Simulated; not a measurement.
Input

```
crystal:
  lattice:
    - [5.93247235, 0.0, 0.0]
    - [0.0, 5.93247235, 0.0]
    - [0.0, 0.0, 5.93247235]
  atoms:
    - { symbol: Ca, position: [0.5, 0.0, 0.0] }
    - { symbol: Ca, position: [0.0, 0.5, 0.0] }
    - { symbol: Ca, position: [0.0, 0.0, 0.5] }
    - { symbol: As, position: [0.0, 0.0, 0.0] }
    - { symbol: Br, position: [0.0, 0.5, 0.5] }
    - { symbol: Br, position: [0.5, 0.0, 0.5] }
    - { symbol: Br, position: [0.5, 0.5, 0.0] }
basis:
  ecutwfc: 500
  fft_grid_basis: typed
kpoints:
  mp_grid: { grid: [4, 4, 4] }
hamiltonian:
  xc: r2scan
  pseudopotentials: { kind: paw }
scf:
  occupations: { method: gaussian, width: 0.05 }
  n_extra_bands: 7
output:
  forces: true
  stress: false
  eigenvalues: true
  bader: false
  write_density: false
  volumetric_format: npy
  band_densities:
    - { e_range: [-1.61, -1.0] }
    - { e_range: [1.0, 1.61] }
    - { e_range: [-2.32, -0.98] }
    - { e_range: [-6.09, -3.78] }
    - { e_range: [-10.25, -9.81] }
    - { e_range: [-17.27, -16.91] }
  dos:
    e_range: [-30, 8]
    de: 0.02
    method: { smearing: { sigma: 0.03, scheme: gaussian } }
    projected: { site_lists: { As: [As], Br: [Br], Ca: [Ca] } }
checkpoint:
  read: start.run
  write: ck
  compress: false
  write_wavefunctions: false
  write_every: 100000
```

Command:

```sh
dft run input.yaml --threads 2 --pin off --max-ram 4096MiB --backend cpu --events-out ev --progress --plain --runs-dir out
```

The picture shows the conventional cell (a = 5.93 Å, b = 5.93 Å, c = 5.93 Å, α = 90.00°, β = 90.00°, γ = 90.00°).

Space group Pm-3m. The cell comes from a database of computed structures, not from a measurement.

Computed with DFT r2SCAN, scalar-relativistic, plane waves, PAW.

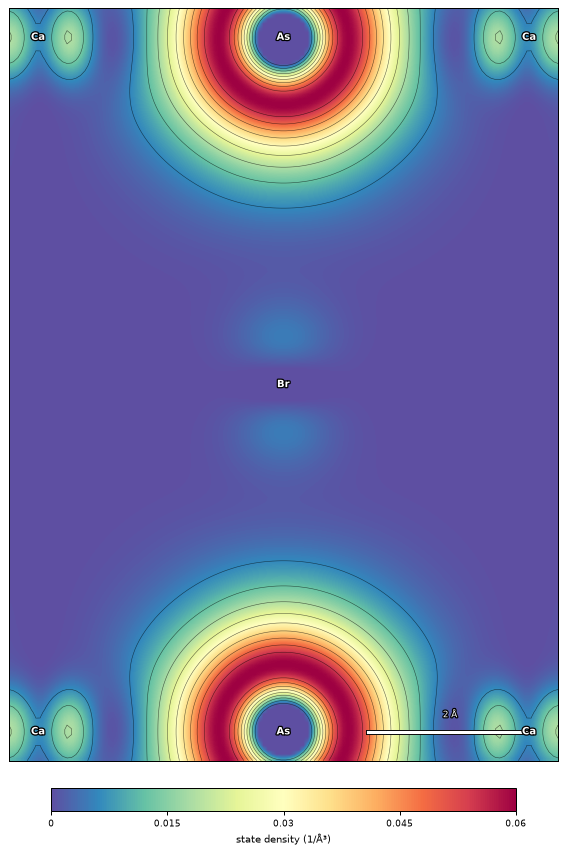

Ca3AsBr3. Density of the Kohn–Sham states from −0.6 to 0.0 eV about the valence-band maximum (the top of the valence band), scaled to one electron a cell: a map on the (101) plane of the conventional cell.

Core electrons are frozen (PAW), so the fields are smoothed inside the atomic spheres.

**Describe these states.**

Löwdin projections on the PAW files' atomic orbitals give As 4p (95 %).
In space (atomic cells sized by Bader volumes) the density divides as As about 75 %, Br about 15 % and Ca about 10 %.
It nearly vanishes midway along the shortest Br–Ca contact.

The run took 13 s on 2 threads of Arm Neoverse N1, with other jobs on the host, peak memory 0.85 GiB.
